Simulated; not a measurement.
Geometry relaxation, with input and output: Al$_{9}$O

The run: geometry relaxation of Al$_{9}$O (slab, 10 atoms in the cell). Method and program: DFT PBE, scalar-relativistic, plane waves, PAW, PAW set soft_1, no spin polarisation.

The structure derives from a Materials Project entry. The input holds or restrains some coordinates. Figures and captions count atoms from 1; the log counts them from 0 in places.

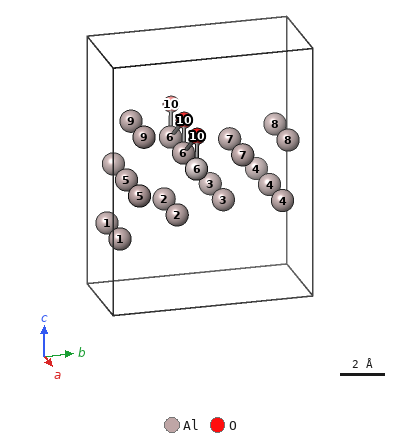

Figure 1. The structure as given in the input (ball-and-stick view of the 2 × 1 repeat of the cell, with the vacuum cut short, seen slightly off an axis; neighbours outside the cell are drawn fainter; atoms are numbered from 1 in the order of the input). An atom can appear more than once, as a periodic image.

## Results in brief

| quantity | value |
| --- | --- |
| outcome | converged under the restraints of the input |
| electrons treated | 33 |
| free energy | −5402.1995 eV |
| work function, top face | 4.64 eV |
| work function, bottom face | 4.14 eV |
| Fermi energy | −0.911 eV |
| gap on the k-point mesh | none (metallic) |
| final volume | 561.71 Å³ |
| work function (upper face) | 4.64 eV |
| largest force (length of the vector) at the end, held atoms and coordinates included | 2.812 eV/Å |
| hardware | 1 thread of Arm Neoverse N1, 98 GiB of memory available, shared host |
| wall time | 97 s |
| peak memory | 0.61 GiB |

Warnings of the run: the exchange-correlation potential is rough where the density is thin. The cell holds an odd number of electrons but the run has no spin polarisation.

## The input
```yaml
crystal:
  lattice:
    - [2.8535431553, 0.0, 0.0]
    - [-1.4267715776, 9.701484238, 0.0]
    - [0.0, 0.0, 20.2903703519]
  atoms:
    - { symbol: Al, position: [0.5324432082, 0.0648864163, 0.1971378506] }
    - { symbol: Al, position: [0.6709612116, 0.3419224231, 0.2462112388] }
    - { symbol: Al, position: [0.2986648122, 0.5973296244, 0.2560259164] }
    - { symbol: Al, position: [0.9263684129, 0.8527368258, 0.265840594] }
    - { symbol: Al, position: [0.0639544186, 0.1277109169, 0.3154271774] }
    - { symbol: Al, position: [0.1995835202, 0.4042231294, 0.3707799915] }
    - { symbol: Al, position: [0.8288001075, 0.6596656514, 0.3785021758] }
    - { symbol: Al, position: [0.4526153831, 0.9110819252, 0.3874246337] }
    - { symbol: Al, position: [0.5924854486, 0.1814072004, 0.4332286794] }
    - { symbol: O, position: [0.8424854486, 0.4314072004, 0.4334425743] }
basis:
  ecutwfc: 420
kpoints:
  mp_grid: { grid: [9, 3, 1] }
hamiltonian:
  xc: pbe
  pseudopotentials: { kind: paw, paw: { folder: soft_1 } }
scf:
  occupations: { method: gaussian, width: 0.1 }
output:
  forces: true
  eigenvalues: true
  write_density: true
  write_potential: true
  elf: true
  volumetric_format: npy
relax:
  adjacent_minimum: "off"
  f_tol: 0.025
  max_steps: 16
  constraints: [{ sites: [0, 1, 2, 3, 4, 5, 6, 7, 8] }, { sites: [9], fix: xy }]
efield:
  axis: 3
  dipole_correction: true
  ramp_width: 0.04
```

Launch command:
```bash
dft run input.yaml --threads 1 --pin off --max-ram 3072MiB --backend cpu --events-out ev --progress --plain --runs-dir out
```

## Log
```
Engine: dft, aarch64-unknown-linux-gnu
Pseudopotentials: kind: paw
Pseudopotential: Al, paw, valence charge 3, recommended cutoff 420 eV (normal), [file]
Pseudopotential: O, paw, valence charge 6, recommended cutoff 420 eV (normal), [file]
Functional definition: PBE
  parameter kappa = 0.804
  parameter beta = 0.06672455060314922
  exchange = pbe_x(kappa = kappa, mu = beta*pi^2/3)
  correlation = pbe_c(beta = beta)
Crystal: 10 atoms, lattice volume = 561.711 Å³
Basis set: ecut = 420 eV, 10991 PW (Γ), exchange–correlation on 40×144×288 points (8 copies of the dense FFT grid, shifted against one another)
Bands: 27, of which v1, the nominal top of the filled ones, is band 17 counted from 1 (16 counted from 0)
Symmetry: 1 space group operations
Space group: P1 (ITA 1), of the structure as read, at distance tolerance 8.3e-5 Å
k-points: 14 of 27 (time reversal used)
Non-local potential: Al, projectors of the file, l = 0: 2, l = 1: 2, l = 2: 1
Non-local potential: O, projectors of the file, l = 0: 2, l = 1: 2, l = 2: 1
PAW form: soft (Blöchl's): semilocal exchange-correlation on the pseudo side does not see the compensation charge
PAW one-centre angular grid: Al, 110 points (default); XC on 64 Gauss nodes
PAW one-centre angular grid: O, 110 points (default); XC on 64 Gauss nodes
Initial density: superposition of atomic densities (neutral atoms: chi_scale 0, normalization atom)
Initial wavefunctions: pseudopotential atomic-orbital guess
Functional: x = pbe(κ = 0.804, μ = 0.2195149727645171), c = pbe(β = 0.06672455060314922)
SCF iter   1: F=—  HF=-5405.634679 eV  |F-HF|=—  |Δ(HF+E_count)|=         —  Δρ=3.89e-2  dr2=1.55e1  ethr=3.10e-3  p=-0.000 e·Å  D=-1.03e-8 V/Å  ΔV_dip=0.00 eV  dr2_dipole=6.56e-1  V_vac-E_F(+/−)=6.36/6.36 eV  ⟨swp⟩=9.9  Hψ=2661  notcnv=0  defer=1
efield: sawtooth ramp at fractional position 0.7953 (placed from the atoms, in the widest stretch of the axis that holds none; the zero of the levels goes with the place), width 0.0400; the density the first Hamiltonian is built on has a dipole p = -0.000 e·Å; the dipole correction subtracts the counter field D = -1.03e-8 V/Å, which shifts the + side's vacuum level by +0.00 eV against the − side's; the planar-averaged density in the ramp window peaks in size at 2.1e-7 e/Å³
preconditioner: auto → LDOS  [metal: Δε(μ)=0.039 eV  Ē_g=6.978 eV  σ=0.100 eV  W_gap=0.21  n_scr=46 (ndim 8)  ℏωp=8.7 eV  f_vac=0.553  D(μ)=3.72/eV (n_scr^D=16)  β→1.0]
SCF iter   2: F=—  HF=-5403.551444 eV  |F-HF|=—  |Δ(HF+E_count)|=    2.08e0  Δρ=3.93e-2  dr2=1.06e1  ethr=3.10e-3  p=-0.103 e·Å  D=-3.31e-2 V/Å  ΔV_dip=0.67 eV  dr2_dipole=8.42e-1  V_vac-E_F(+/−)=4.37/3.70 eV  ⟨swp⟩=4.1  Hψ=1213  notcnv=0  defer=55
SCF iter   3: F=—  HF=-5402.262587 eV  |F-HF|=—  |Δ(HF+E_count)|=    1.29e0  Δρ=6.12e-3  dr2=3.77e-1  ethr=3.10e-3  p=-0.055 e·Å  D=-1.76e-2 V/Å  ΔV_dip=0.36 eV  dr2_dipole=1.42e-2  V_vac-E_F(+/−)=4.93/4.58 eV  ⟨swp⟩=3.6  Hψ=1018  notcnv=0  defer=55
SCF iter   4: F=—  HF=-5402.202380 eV  |F-HF|=—  |Δ(HF+E_count)|=   6.02e-2  Δρ=9.18e-4  dr2=2.57e-2  ethr=1.14e-3  p=-0.082 e·Å  D=-2.63e-2 V/Å  ΔV_dip=0.53 eV  dr2_dipole=3.30e-5  V_vac-E_F(+/−)=4.78/4.25 eV  ⟨swp⟩=2.5  Hψ=669  notcnv=0  defer=54
SCF iter   5: F=—  HF=-5402.199786 eV  |F-HF|=—  |Δ(HF+E_count)|=   2.59e-3  Δρ=5.71e-4  dr2=4.48e-3  ethr=7.78e-5  p=-0.081 e·Å  D=-2.61e-2 V/Å  ΔV_dip=0.53 eV  dr2_dipole=7.32e-4  V_vac-E_F(+/−)=4.66/4.13 eV  ⟨swp⟩=2.3  Hψ=575  notcnv=0  defer=52
SCF iter   6: F=—  HF=-5402.199510 eV  |F-HF|=—  |Δ(HF+E_count)|=   2.76e-4  Δρ=1.92e-4  dr2=2.45e-4  ethr=1.36e-5  p=-0.077 e·Å  D=-2.47e-2 V/Å  ΔV_dip=0.50 eV  dr2_dipole=3.48e-6  V_vac-E_F(+/−)=4.64/4.14 eV  ⟨swp⟩=1.7  Hψ=506  notcnv=0  defer=52
SCF iter   7: F=-5402.199494 eV  HF=-5402.199499 eV  |F-HF|=4.40e-6  |Δ(HF+E_count)|=   1.13e-5  Δρ=2.45e-5  dr2=1.17e-5  ethr=4.73e-8  p=-0.078 e·Å  D=-2.51e-2 V/Å  ΔV_dip=0.51 eV  dr2_dipole=2.68e-6  V_vac-E_F(+/−)=4.65/4.14 eV  ⟨swp⟩=27.1  Hψ=4899  notcnv=0
SCF 1 converged in 7 iterations: F = -5402.199494 eV  dr2 = 1.17e-5
  greatest PAW one-centre occupation: 0.874 electrons in one spin orbital (limit 2), on the O atom at site 9 (counted from 0), in its partial waves of l = 0
relax step   1: F+E_penalty+E_count = -5402.19949410 eV  Δ(F+E_penalty+E_count) = +0.000e0 eV  max|allowed force component| = 5.904e-3 eV/Å  Δτ_max = 0.0000 Å  (7 SCF iters, dr2 threshold 1.56e-5 eV, accepted)
Initial density: handed on by an earlier stage of this run
Initial wavefunctions: those handed on with the density
iter 1 solved again at ethr=3.56e-8 eV; its pass at ethr=3.10e-3 eV (dr2=1.18e-5 eV) is discarded
SCF iter   1: F=—  HF=-5402.199459 eV  |F-HF|=—  |Δ(HF+E_count)|=         —  Δρ=2.45e-5  dr2=1.18e-5  ethr=3.56e-8  p=-0.078 e·Å  D=-2.51e-2 V/Å  ΔV_dip=0.51 eV  dr2_dipole=2.70e-6  V_vac-E_F(+/−)=4.65/4.14 eV  ⟨swp⟩=1.0  Hψ=1092  notcnv=0
efield: sawtooth ramp at fractional position 0.7953 (handed on by an earlier solve), width 0.0400; the density the first Hamiltonian is built on has a dipole p = -0.078 e·Å; the dipole correction subtracts the counter field D = -2.51e-2 V/Å, which shifts the + side's vacuum level by +0.51 eV against the − side's; the planar-averaged density in the ramp window peaks in size at 4.0e-7 e/Å³
preconditioner: auto → LDOS  [insulator: Δε(μ)=0.118 eV  Ē_g=6.244 eV  σ=0.100 eV  W_gap=0.51  n_scr=46 (ndim 8)  ℏωp=8.7 eV  f_vac=0.580  D(μ)=3.35/eV (n_scr^D=16)  ε∞_Penn≈3.0  β→1.0]
SCF iter   2: F=—  HF=-5402.199504 eV  |F-HF|=—  |Δ(HF+E_count)|=   4.53e-5  Δρ=1.67e-5  dr2=8.05e-6  ethr=3.56e-8  p=-0.077 e·Å  D=-2.48e-2 V/Å  ΔV_dip=0.50 eV  dr2_dipole=3.16e-6  V_vac-E_F(+/−)=4.64/4.14 eV  ⟨swp⟩=2.2  Hψ=529  notcnv=0
SCF iter   3: F=—  HF=-5402.199504 eV  |F-HF|=—  |Δ(HF+E_count)|=   5.12e-7  Δρ=4.25e-6  dr2=4.58e-7  ethr=2.44e-8  p=-0.078 e·Å  D=-2.50e-2 V/Å  ΔV_dip=0.51 eV  dr2_dipole=1.41e-7  V_vac-E_F(+/−)=4.64/4.14 eV  ⟨swp⟩=2.6  Hψ=552  notcnv=0
SCF iter   4: F=-5402.199504 eV  HF=-5402.199504 eV  |F-HF|=1.64e-8  |Δ(HF+E_count)|=   2.43e-7  Δρ=1.32e-6  dr2=2.46e-8  ethr=3.03e-10  p=-0.077 e·Å  D=-2.50e-2 V/Å  ΔV_dip=0.51 eV  dr2_dipole=3.39e-10  V_vac-E_F(+/−)=4.64/4.14 eV  ⟨swp⟩=16.0  Hψ=2897  notcnv=0
SCF 2 converged in 4 iterations: F = -5402.199504 eV  dr2 = 2.46e-8
relax step   2: F+E_penalty+E_count = -5402.19950401 eV  Δ(F+E_penalty+E_count) = -9.908e-6 eV  max|allowed force component| = 6.817e-3 eV/Å  Δτ_max = 0.0000 Å  (4 SCF iters, accepted)
```

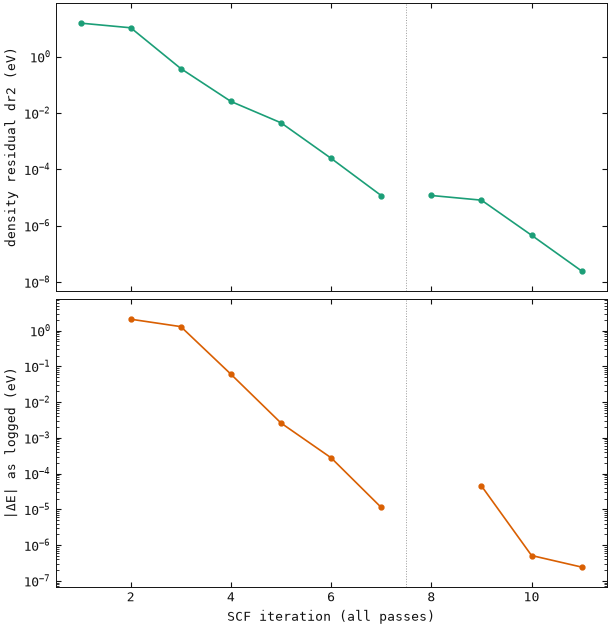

Figure 2. Convergence of the self-consistent field: density residual dr2 and size of the energy change against the SCF iteration. The dotted lines part the SCF passes of the relaxation: geometry steps, rejected trials and re-solves on a re-selected basis. The passes take 7 and 4 iterations.

```
WARN: The input density's exchange-correlation potential varies sharply where the density is thin. Do not read a vacuum level from v_tot or v_xc, or from such a field of the output density. On a cell that repeats whose density bears no net charge and no dipole along the vacuum's axis use v_es (v_loc + v_h of the components); under efield.dipole_correction with no amplitude use v_es + v_field, which holds any external_charges[].barrier, or the levels of the report's work_function block, which leave it out; under a non-zero efield.amplitude the vacuum is tilted and has no level; on a cell that repeats and bears such a dipole with no correction it is tilted too, and efield.dipole_correction with no amplitude gives each side of its ramp a level where efield: is served; in a cell that repeats whose density bears a net charge (total_charge, or a fill off its count) it is curved and has none; of a slab under crystal.periodic whose density bears no net charge use v_es, which has a level on each side, short of where the two are joined; of another it falls or rises all the way out and has none; of a slab beside external_charges read slab_vacuum_level instead, which it has where they leave it neutral. The grid or the basis barely resolves most such structure, and the values can differ between equally converged runs; as a rule a tighter scf.convergence.dr2_threshold does not remove it. Where the density itself ripples (under the LDA too) a higher basis.ecutwfc lessens it. The files hold the spikes' plane waves up to the density's cutoff. Files: v_tot and the like, and their columns of v_z.tsv (output.write_potential); v_xc and the like, and their columns of v_comp_z.tsv (output.write_potential_components); where files of the output density stand in their place, no point of their own thin density is over the threshold below, and this is of outcome.potential() and, of a run that writes arrays (npy), the arrays of these names. Measured: with its Gaussian average of σ = 0.25 Å subtracted twice, the exchange-correlation potential is over 0.1 eV at 1 of the grid points where the equally averaged density (valence and model cores) is under 1e-3 e/Å³, and 0.102 eV at the most among them, at an averaged density of 5.8e-8 e/Å³. See output.write_potential in the manual, Limitations
SCF converged after 4 iterations
Free energy (F): -5402.199504 eV
Harris-Foulkes:  -5402.199504 eV  (|F-HF|=1.64e-8)
Internal energy: -5402.182752 eV  (E = F + TS)
E sigma→0 (E₀):  -5402.191128 eV
Entropy (-TS):   -0.016752 eV (-1.675 meV/atom)
Fermi energy:    -0.911130 eV
Dipole field:    D = -0.024942 V/Å  (p = -0.077426 e·Å, saw-weighted, corrected)
Work function:   Φ+ = 4.6423 eV   Φ− = 4.1362 eV
Levels:          The Fermi level and band energies are counted from a zero that moves with the ramp; work functions are not
--- Per-component energies (eV) ---
  E_band       = -192.700526
  E_kinetic    = 356.079928
  E_local      = -6573.742472  (includes V_loc(G=0)·N_el)
  E_nonlocal   = 142.980571
  E_hartree    = 3148.508396
  E_xc         = -401.877656
  E_vxc        = -341.782637  (∫ρ·V_xc dr)
  E_paw        = -4386.183452  (= ΣΔE_a)
  E_vpaw       = -73.628957  (= ΣTr[D̂ρ^β])
  E_aug_tail   = 0.000733  (compensation charges beyond the density's cutoff)
  E_efield     = 0.000966  (sawtooth field / dipole correction)
  E_vefield    = 0.380389  (∫n·V_field dr)
  E_ewald      = 2312.050235
  E_smearing   = -0.016752  (= −TS)
  E_closure    = -0.000000  (closes the sum)
  Σ components = -5402.199504   (vs F -5402.199504, Δ=0.00e0)
--- Forces (eV/Å), atoms counted from 1 ---
  atom   1  Al    -0.01855569     0.11121642     0.04865966
  atom   2  Al    -0.04865713     0.15539150     0.00070903
  atom   3  Al     0.04116398    -0.22753355     0.16739607
  atom   4  Al    -0.01499182    -0.19979299    -0.06694466
  atom   5  Al     0.04132736     0.24464090     0.11887599
  atom   6  Al     2.45166481    -0.17617742    -0.84205817
  atom   7  Al     0.17376587     0.08927036     0.20114978
  atom   8  Al     0.00396958    -0.23071232     0.03547163
  atom   9  Al     0.18260914     0.21125818     0.32993476
  atom  10  O     -2.81231467     0.02244645     0.00681680
  max |Σ_I F_I| component: 1.86e-5 eV/Å
--- Band table (eV; the first three rows and the last of 14) ---
  k-point 0: bands = ["-19.8630", "-10.8765", "-9.5686", "-9.1648", "-8.5700", "-7.3140", "-6.4846", "-5.7279", "-5.5416", "-5.0626", "-4.0758", "-3.9215", "-3.5609", "-2.9336", "-2.6062", "-2.2925", "-1.0478", "-0.4257", "0.3188", "1.2637", "1.6351", "1.9880", "2.3551", "2.8094", "2.9847", "3.3717", "3.4213"]
  k-point 1: bands = ["-19.8630", "-10.7755", "-10.0828", "-8.6574", "-8.2748", "-7.2176", "-7.0378", "-6.2279", "-5.4622", "-4.8975", "-4.1717", "-3.6938", "-3.4447", "-2.6921", "-2.3672", "-2.1417", "-1.1069", "-0.3556", "0.3622", "0.7142", "1.0945", "1.2994", "2.4785", "2.9123", "3.1414", "3.3364", "3.6889"]
  k-point 2: bands = ["-19.8032", "-10.6543", "-9.3946", "-8.9027", "-8.3588", "-7.1162", "-6.3316", "-5.6372", "-5.3109", "-4.8502", "-4.3259", "-3.8066", "-3.4736", "-2.7750", "-2.3660", "-2.0558", "-0.9700", "-0.1127", "0.5022", "1.4227", "1.7675", "2.1016", "2.4259", "2.8255", "3.1093", "3.3525", "3.5012"]
  k-point 13: bands = ["-19.3269", "-7.6454", "-6.9578", "-6.3318", "-5.8016", "-5.3801", "-5.1884", "-4.9641", "-4.6589", "-4.2509", "-3.3549", "-3.0673", "-2.6742", "-2.0394", "-1.9016", "-1.7418", "-1.3871", "-0.8093", "-0.4486", "-0.0529", "0.3127", "0.4172", "0.8472", "1.0218", "1.3051", "1.7819", "2.3680"]
--- Relaxed structure (2 steps of the walk, 2 accepted, 0 SCFs on fresh bases) ---
  F+E_penalty+E_count = -5402.19950401 eV   max|allowed force component| = 6.817e-3 eV/Å
  atoms:
    - { symbol: Al, position: [0.5324432081999999, 0.0648864163, 0.19713785059999997] }
    - { symbol: Al, position: [0.6709612115999999, 0.3419224231, 0.24621123879999995] }
    - { symbol: Al, position: [0.2986648122, 0.5973296244, 0.25602591639999994] }
    - { symbol: Al, position: [0.9263684128999998, 0.8527368258, 0.26584059399999993] }
    - { symbol: Al, position: [0.0639544186, 0.1277109169, 0.3154271773999999] }
    - { symbol: Al, position: [0.1995835202, 0.4042231294, 0.37077999149999996] }
    - { symbol: Al, position: [0.8288001074999999, 0.6596656514, 0.37850217579999995] }
    - { symbol: Al, position: [0.45261538309999994, 0.9110819251999999, 0.38742463369999997] }
    - { symbol: Al, position: [0.5924854485999999, 0.1814072004, 0.4332286794] }
    - { symbol: O, position: [0.8424854485999999, 0.4314072004, 0.4334425742999999] }
```

## Trajectory as extended XYZ (Å, eV, eV/Å), 2 frames, from step=1 to step=2
```
10
Lattice="2.8535 0.0000 0.0000 -1.4268 9.7015 0.0000 0.0000 0.0000 20.2904" Properties=species:S:1:pos:R:3:forces:R:3 step=1 energy=-5402.19949
Al    1.4268    0.6295    4.0000   -0.0186   0.1109   0.0487
Al    1.4268    3.3172    4.9957   -0.0487   0.1554   0.0005
Al    0.0000    5.7950    5.1949    0.0412  -0.2273   0.1673
Al    1.4268    8.2728    5.3940   -0.0150  -0.1996  -0.0669
Al    0.0003    1.2390    6.4001    0.0413   0.2443   0.1190
Al   -0.0072    3.9216    7.5233    2.4516  -0.1761  -0.8413
Al    1.4238    6.3997    7.6799    0.1738   0.0891   0.2012
Al   -0.0083    8.8388    7.8610    0.0040  -0.2306   0.0351
Al    1.4319    1.7599    8.7904    0.1826   0.2114   0.3296
O     1.7885    4.1853    8.7947   -2.8125   0.0225   0.0059
10
Lattice="2.8535 0.0000 0.0000 -1.4268 9.7015 0.0000 0.0000 0.0000 20.2904" Properties=species:S:1:pos:R:3:forces:R:3 step=2 energy=-5402.19950
Al    1.4268    0.6295    4.0000   -0.0186   0.1112   0.0487
Al    1.4268    3.3172    4.9957   -0.0487   0.1554   0.0007
Al    0.0000    5.7950    5.1949    0.0412  -0.2275   0.1674
Al    1.4268    8.2728    5.3940   -0.0150  -0.1998  -0.0669
Al    0.0003    1.2390    6.4001    0.0413   0.2446   0.1189
Al   -0.0072    3.9216    7.5233    2.4517  -0.1762  -0.8421
Al    1.4238    6.3997    7.6799    0.1738   0.0893   0.2011
Al   -0.0083    8.8388    7.8610    0.0040  -0.2307   0.0355
Al    1.4319    1.7599    8.7904    0.1826   0.2113   0.3299
O     1.7885    4.1853    8.7947   -2.8123   0.0224   0.0068
```

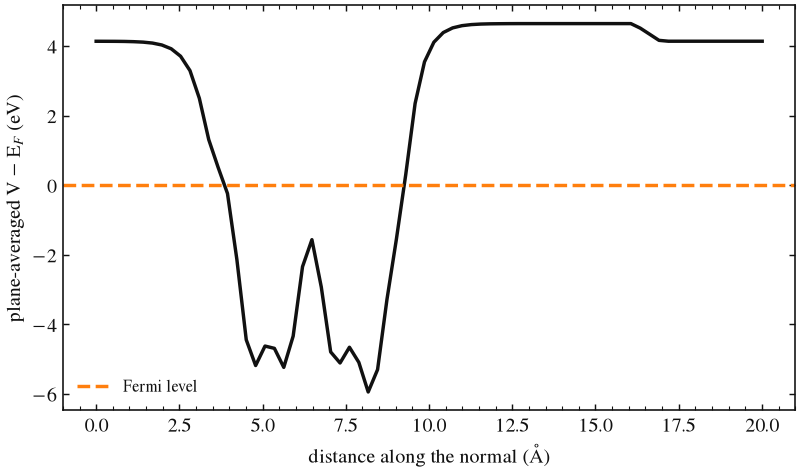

Figure 3. Plane average of the electrostatic potential energy of an electron across the cell, from the Fermi level. The vacuum level lies 4.64 eV above the Fermi level on the upper side and 4.14 eV on the lower.

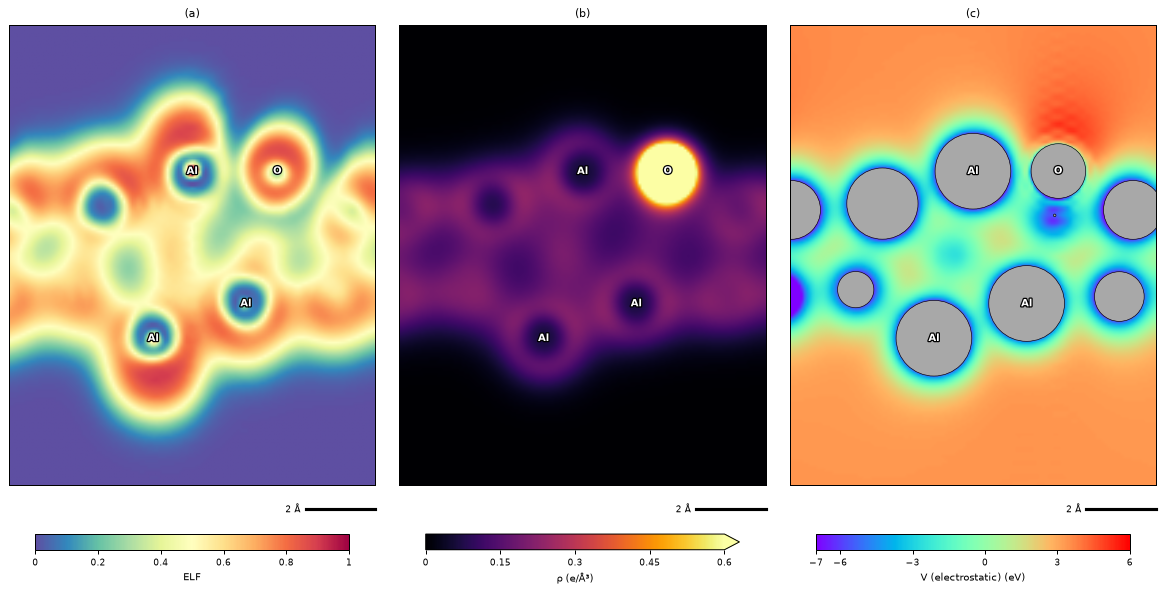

Figure 4. (a) ELF; (b) valence electron density; (c) electrostatic potential energy of an electron on the (11̄0) plane of the calculation cell, a cut from vacuum to vacuum. Grey discs, where drawn, cover atomic cores. The section cuts through Al and O sites. The density dies away to nearly zero in the vacuum. In a PAW calculation such maps are meaningful between the atoms, not at the nuclei.
